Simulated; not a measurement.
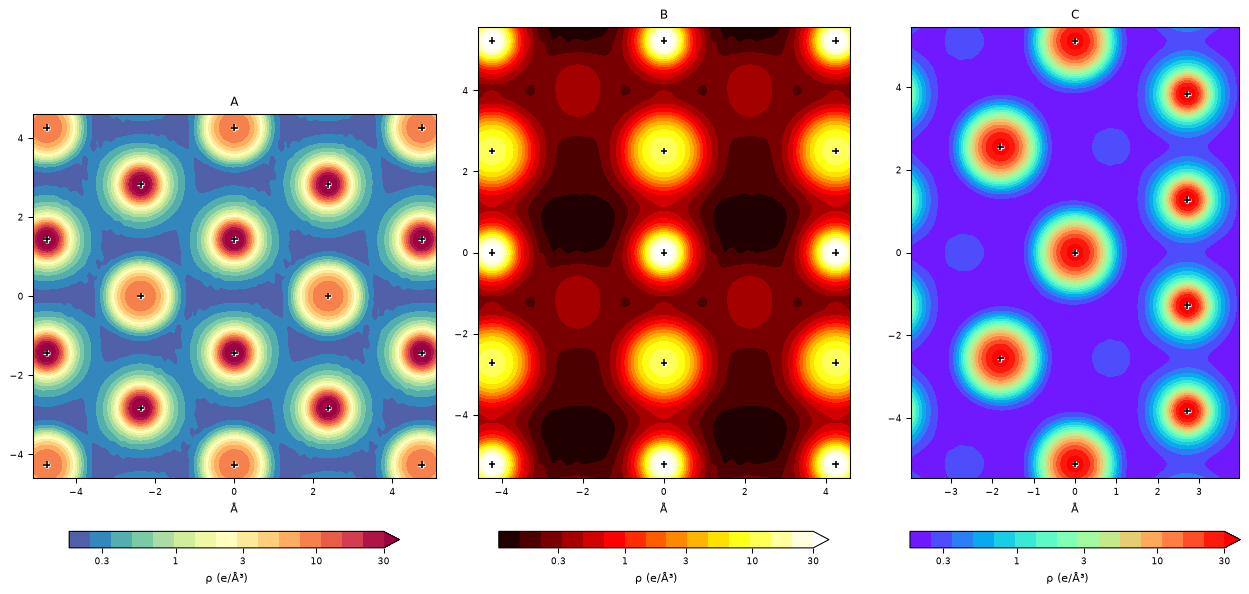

The valence charge density (pseudo) of 3 systems, each on a plane through atoms (crosses mark nuclei in the plane).

Computed with an electronic-structure code, DFT PBEsol, scalar-relativistic, plane waves, PAW.

System 1: TiGe$_{2}$, the (010) plane of the conventional cell. Space group Fddd; changed on purpose from its base cell (strain -0.050 along x and y, +0.000 along z, atoms carried along); computed pressure about 18 GPa in this cell; computed without spin polarisation.

System 2: HfZn$_{2}$, the (101) plane of the conventional cell. Space group Fd-3m.

```yaml
crystal:
  lattice:
    - [7.23304, 0.00000, 0.00000]
    - [0.00000, 7.23304, 0.00000]
    - [0.00000, 0.00000, 7.23304]
  atoms:
    - { symbol: Hf, position: [0.00000, 0.00000, 0.00000] }
    - { symbol: Hf, position: [0.50000, 0.50000, 0.00000] }
    - { symbol: Hf, position: [0.50000, 0.00000, 0.50000] }
    - { symbol: Hf, position: [0.00000, 0.50000, 0.50000] }
    - { symbol: Hf, position: [0.25000, 0.25000, 0.25000] }
    - { symbol: Hf, position: [0.75000, 0.75000, 0.25000] }
    - { symbol: Hf, position: [0.75000, 0.25000, 0.75000] }
    - { symbol: Hf, position: [0.25000, 0.75000, 0.75000] }
    - { symbol: Zn, position: [0.62500, 0.12500, 0.12500] }
    - { symbol: Zn, position: [0.12500, 0.62500, 0.12500] }
    - { symbol: Zn, position: [0.12500, 0.12500, 0.62500] }
    - { symbol: Zn, position: [0.62500, 0.62500, 0.62500] }
    - { symbol: Zn, position: [0.62500, 0.37500, 0.37500] }
    - { symbol: Zn, position: [0.12500, 0.87500, 0.37500] }
    - { symbol: Zn, position: [0.12500, 0.37500, 0.87500] }
    - { symbol: Zn, position: [0.62500, 0.87500, 0.87500] }
    - { symbol: Zn, position: [0.87500, 0.37500, 0.12500] }
    - { symbol: Zn, position: [0.37500, 0.87500, 0.12500] }
    - { symbol: Zn, position: [0.37500, 0.37500, 0.62500] }
    - { symbol: Zn, position: [0.87500, 0.87500, 0.62500] }
    - { symbol: Zn, position: [0.87500, 0.12500, 0.37500] }
    - { symbol: Zn, position: [0.37500, 0.62500, 0.37500] }
    - { symbol: Zn, position: [0.37500, 0.12500, 0.87500] }
    - { symbol: Zn, position: [0.87500, 0.62500, 0.87500] }
```

System 3: Ga$_{3}$Pt$_{2}$, the (100) plane of the conventional cell. Space group P-3m1; computed without spin polarisation.

```yaml
crystal:
  lattice:
    - [4.24111, 0.00000, 0.00000]
    - [-2.12055, 3.67291, 0.00000]
    - [0.00000, 0.00000, 5.22330]
  atoms:
    - { symbol: Ga, position: [0.00000, 0.00000, 0.00000] }
    - { symbol: Ga, position: [0.33333, 0.66667, 0.64302] }
    - { symbol: Ga, position: [0.66667, 0.33333, 0.35698] }
    - { symbol: Pt, position: [0.33333, 0.66667, 0.16292] }
    - { symbol: Pt, position: [0.66667, 0.33333, 0.83708] }
```

Match each panel to its system.

Answer. Panel A is system 1, TiGe$_{2}$: the plane holds Ti and Ge. Ge–Ge (2.75 Å): ρ at the midpoint is about 0.29 e/Å³. Panel B is system 3, Ga$_{3}$Pt$_{2}$: the plane holds Ga and Pt. Ga–Pt (2.51 Å): the density is about 0.52 e/Å³ at the midpoint, with its minimum of 0.45 e/Å³ about 1.1 Å from Ga. Panel C is system 2, HfZn$_{2}$: the plane holds Hf and Zn. Zn–Zn (2.56 Å): ρ at the midpoint is about 0.28 e/Å³.

Wall time of the runs: PBEsol single point (6 atoms), 34 s on 2 threads of Arm Neoverse V2; PBEsol cell relaxation (2 runs, 5 to 6 atoms), 71 s to 3.7 min each on one thread of Arm Neoverse V1. Launch command of the longest: `dft run input.yaml --threads 1 --pin off --max-ram 2560MiB --backend cpu --events-out ev --progress --plain --runs-dir out`. The times give a sense of scale, and aren't a controlled comparison. The hosts were shared with other jobs. The program was a development build.
